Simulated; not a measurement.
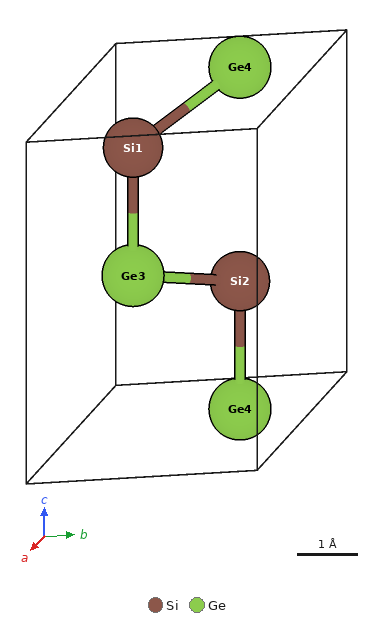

The input geometry (ball-and-stick view of the cell of the calculation, seen at an oblique angle; atoms are numbered from 1 in the order of the input).

# Single-point calculation of GeSi

System: GeSi (4 atoms in the cell).
Method: DFT PBEsol, scalar-relativistic, plane waves, PAW, no spin polarisation.

The structure derives from a Materials Project entry. Figures and captions count atoms from 1; the log counts them from 0 in places.

Log:
```
Engine: dft, x86_64-unknown-linux-gnu
Pseudopotentials: kind: paw
Pseudopotential: Si, paw, valence charge 4, recommended cutoff 420 eV (normal), Si.paw
Pseudopotential: Ge, paw, valence charge 14, recommended cutoff 420 eV (normal), Ge.paw
Functional definition: PBEsol
  exchange = pbesol_x
  correlation = pbesol_c
Crystal: 4 atoms, lattice volume = 85.165 Å³
Basis set: ecut = 420 eV, 1689 PW (Γ), exchange–correlation on 54×54×90 points (8 copies of the dense FFT grid, shifted against one another)
Bands: 22, of which v1, the nominal top of the filled ones, is band 18 counted from 1 (17 counted from 0)
Symmetry: 12 space group operations
Space group: P63mc (ITA 186), of the structure as read, at distance tolerance 4.4e-5 Å
k-points: 76 of 864 (time reversal used)
Non-local potential: Si, projectors of the file, l = 0: 2, l = 1: 2, l = 2: 2
Non-local potential: Ge, projectors of the file, l = 0: 2, l = 1: 2, l = 2: 3, l = 3: 1
PAW form: soft (Blöchl's): semilocal exchange-correlation on the pseudo side does not see the compensation charge
PAW frozen core: Si, regenerated for the run's functional, and the local potential with it (the file was generated under x = pbe(κ = 0.804, μ = 0.2195149727645171), c = pbe(β = 0.06672455060314922))
PAW frozen core: Ge, regenerated for the run's functional, and the local potential with it (the file was generated under x = pbe(κ = 0.804, μ = 0.2195149727645171), c = pbe(β = 0.06672455060314922))
PAW one-centre angular grid: Si, 110 points (default); XC on 64 Gauss nodes
PAW one-centre angular grid: Ge, 590 points (default); XC on 64 Gauss nodes
Initial density: superposition of atomic densities (neutral atoms: chi_scale 0, normalization atom), corrected by the library's trained network
Initial wavefunctions: pseudopotential atomic-orbital guess
Functional: x = pbesol(κ = 0.804, μ = 0.12345679012345678), c = pbesol(β = 0.046)
SCF iter   1: F=—  HF=-9749.869299 eV  |F-HF|=—  |Δ(HF+E_count)|=         —  Δρ=2.65e-3  dr2=7.15e-3  ethr=1.77e-3  ⟨swp⟩=6.1  Hψ=8109  notcnv=0
preconditioner: auto → Resta (q_TF=auto, 2.364 Å⁻¹)  ε∞=5.0  [insulator: Δε(μ)=0.338 eV  Ē_g=8.033 eV  σ=0.030 eV  W_gap=1.00  n_scr=22 (ndim 8)  ℏωp=16.1 eV  f_vac=0.013  D(μ)=0.00/eV (n_scr^D=0)  ε∞_Penn≈5.0]
SCF iter   2: F=—  HF=-9749.866513 eV  |F-HF|=—  |Δ(HF+E_count)|=   2.79e-3  Δρ=1.61e-3  dr2=2.64e-3  ethr=1.99e-5  ⟨swp⟩=1.6  Hψ=2439  notcnv=0
SCF iter   3: F=—  HF=-9749.866143 eV  |F-HF|=—  |Δ(HF+E_count)|=   3.70e-4  Δρ=6.35e-4  dr2=1.46e-4  ethr=7.34e-6  ⟨swp⟩=2.0  Hψ=3049  notcnv=0
SCF iter   4: F=—  HF=-9749.865975 eV  |F-HF|=—  |Δ(HF+E_count)|=   1.68e-4  Δρ=1.94e-4  dr2=3.44e-5  ethr=4.04e-7  ⟨swp⟩=2.0  Hψ=2647  notcnv=0
SCF iter   5: F=—  HF=-9749.865968 eV  |F-HF|=—  |Δ(HF+E_count)|=   6.52e-6  Δρ=5.55e-5  dr2=3.59e-6  ethr=9.57e-8  ⟨swp⟩=3.0  Hψ=3114  notcnv=0
SCF iter   6: F=—  HF=-9749.865970 eV  |F-HF|=—  |Δ(HF+E_count)|=   1.29e-6  Δρ=1.37e-5  dr2=1.58e-7  ethr=9.96e-9  ⟨swp⟩=2.0  Hψ=3010  notcnv=0
SCF iter   7: F=-9749.865970 eV  HF=-9749.865970 eV  |F-HF|=1.19e-8  |Δ(HF+E_count)|=   2.41e-7  Δρ=6.37e-6  dr2=1.80e-8  ethr=2.78e-10  ⟨swp⟩=9.5  Hψ=11177  notcnv=0
SCF 1 converged in 7 iterations: F = -9749.865970 eV  dr2 = 1.80e-8
  greatest PAW one-centre occupation: 0.998 electrons in one spin orbital (limit 2), on the Ge atom at site 2 (counted from 0), in its partial waves of l = 2
SCF converged after 7 iterations
Free energy (F): -9749.865970 eV
Harris-Foulkes:  -9749.865970 eV  (|F-HF|=1.19e-8)
Internal energy: -9749.865970 eV  (E = F + TS)
E sigma→0 (E₀):  -9749.865970 eV
Fermi energy:    7.784646 eV
--- Per-component energies (eV) ---
  E_band       = -306.540379
  E_kinetic    = 303.604794
  E_local      = -5305.755521  (includes V_loc(G=0)·N_el)
  E_nonlocal   = 893.257544
  E_hartree    = 2329.595239
  E_xc         = -259.289124
  E_vxc        = -223.169718  (∫ρ·V_xc dr)
  E_paw        = -4957.109900  (= ΣΔE_a)
  E_vpaw       = -633.677335  (= ΣTr[D̂ρ^β])
  E_aug_tail   = 0.000651  (compensation charges beyond the density's cutoff)
  E_ewald      = -2756.068646
  E_core_change = 1.898994  (= ΣΔE_core)
  E_smearing   = -0.000000  (= −TS)
  E_closure    = 0.000000  (closes the sum)
  Σ components = -9749.865970   (vs F -9749.865970, Δ=0.00e0)
--- Forces (eV/Å), atoms counted from 1 ---
  atom   1  Si     0.00000000    -0.00000000    -0.01062383
  atom   2  Si     0.00000000     0.00000000    -0.01062383
  atom   3  Ge     0.00000000    -0.00000000     0.01062545
  atom   4  Ge     0.00000000     0.00000000     0.01062545
  max |Σ_I F_I| component: 3.25e-6 eV/Å
--- Stress (GPa, compression-positive) ---
       -0.227918       0.000000       0.000000
       -0.000000      -0.227918       0.000000
        0.000000       0.000000      -0.290319
  P = ⅓ Tr σ = -0.2487 GPa (-2.487 kbar)
--- Band table (eV; the first three rows and the last of 76) ---
  k-point 0: bands = ["-16.9558", "-16.9558", "-16.9527", "-16.9527", "-16.9499", "-16.9499", "-16.9274", "-16.9274", "-16.9235", "-16.9235", "-5.0417", "-2.8904", "0.1255", "6.0306", "6.0306", "7.2997", "7.6081", "7.6081", "8.0053", "9.0586", "9.6421", "9.6421"]
  k-point 1: bands = ["-16.9558", "-16.9558", "-16.9525", "-16.9525", "-16.9501", "-16.9501", "-16.9271", "-16.9271", "-16.9238", "-16.9238", "-4.9549", "-3.1779", "0.5854", "6.1030", "6.1030", "6.2037", "7.4329", "7.4329", "8.0966", "9.8079", "9.8079", "9.8181"]
  k-point 2: bands = ["-16.9558", "-16.9558", "-16.9521", "-16.9521", "-16.9507", "-16.9507", "-16.9264", "-16.9264", "-16.9244", "-16.9244", "-4.6975", "-3.7413", "1.6618", "4.5932", "6.3143", "6.3143", "7.0495", "7.0495", "8.3668", "9.3556", "10.1959", "10.1959"]
  k-point 75: bands = ["-16.9558", "-16.9558", "-16.9474", "-16.9474", "-16.9463", "-16.9463", "-16.9250", "-16.9250", "-16.9249", "-16.9249", "-1.8377", "-1.8377", "-0.1598", "-0.1598", "3.0821", "3.0821", "5.5120", "5.5120", "8.9406", "8.9406", "11.3172", "11.3172"]
```

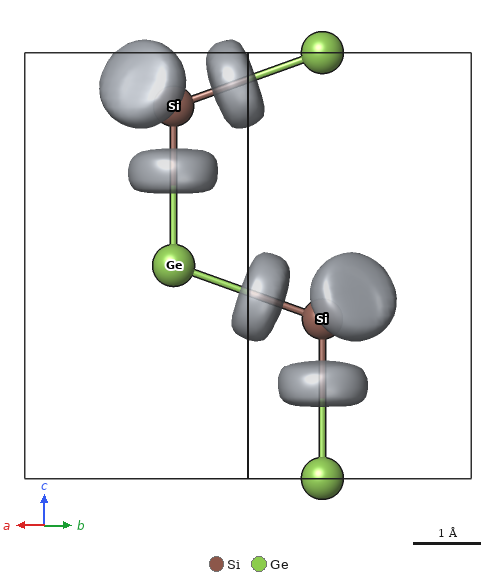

Isosurface of the electron localisation function at 0.75 (grey), seen along [110]. Only the valence region is drawn (cores and ρ < 0.01 e/Å³ removed). Sticks mark near contacts. The outline is the cell set on symmetry axes. The ELF exceeds this value in eight regions between bonded Ge–Si atoms (shared pairs), counted in one cell of 4 atoms. The plotted fields are those of the smooth pseudo-waves, so they aren't physical inside the PAW spheres.

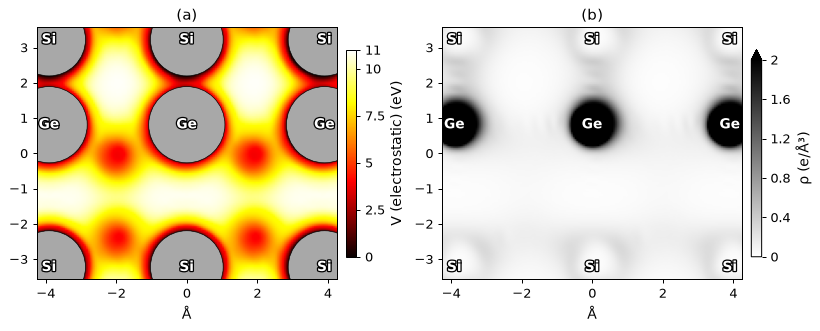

(a) electrostatic potential energy of an electron; (b) valence charge density (pseudo) on the (010) plane of the conventional cell. Grey discs, where drawn, cover atomic cores. Atoms in the plane: Si and Ge. Si–Ge (2.41 Å): the density is about 0.51 e/Å³ at the midpoint. Away from the nuclei the density in this plane falls to 0.03 e/Å³ at its lowest. Outside the cores the potential energy rises away from the atoms and is highest about 2.3 Å from the nearest atoms; outside the discs it spans about 10 eV, and its zero is arbitrary.

The run was set up as follows.

The input:
```yaml
crystal:
  lattice:
    - [3.9044512986, 0.0, 0.0]
    - [-1.9522256493, 3.3813540124, 0.0]
    - [0.0, 0.0, 6.450783]
  atoms:
    - { symbol: Si, position: [0.6666666667, 0.3333333333, 0.874607] }
    - { symbol: Si, position: [0.3333333333, 0.6666666667, 0.374607] }
    - { symbol: Ge, position: [0.6666666667, 0.3333333333, 0.500392] }
    - { symbol: Ge, position: [0.3333333333, 0.6666666667, 0.000392] }
basis:
  ecutwfc: 420
kpoints:
  mp_grid: { grid: [12, 12, 6] }
hamiltonian:
  xc: pbesol
scf:
  occupations: { method: gaussian, width: 0.03 }
output:
  forces: true
  stress: true
  eigenvalues: true
  write_density: true
  write_potential: true
  elf: true
  volumetric_format: npy
```

Run as:
```bash
dft run input.yaml --threads 2 --pin off --max-ram 5120MiB --backend cpu --events-out ev --progress --plain --runs-dir out
```

Summary:

- outcome: converged
- space group (tolerance 0.01 Å): P6₃mc (186)
- electrons treated: 36
- free energy: −9749.8660 eV
- Fermi energy: 7.785 eV
- gap on the k-point mesh: 0.35 eV
- pressure: −0.25 GPa
- largest force (length of the vector): 0.011 eV/Å
- hardware: 2 threads of Intel Xeon @ 2.50GHz (Skylake/Cascade Lake), 192 GiB of memory available, shared host
- wall time: 13 s (CPU time 25 s)
- peak memory: 0.47 GiB
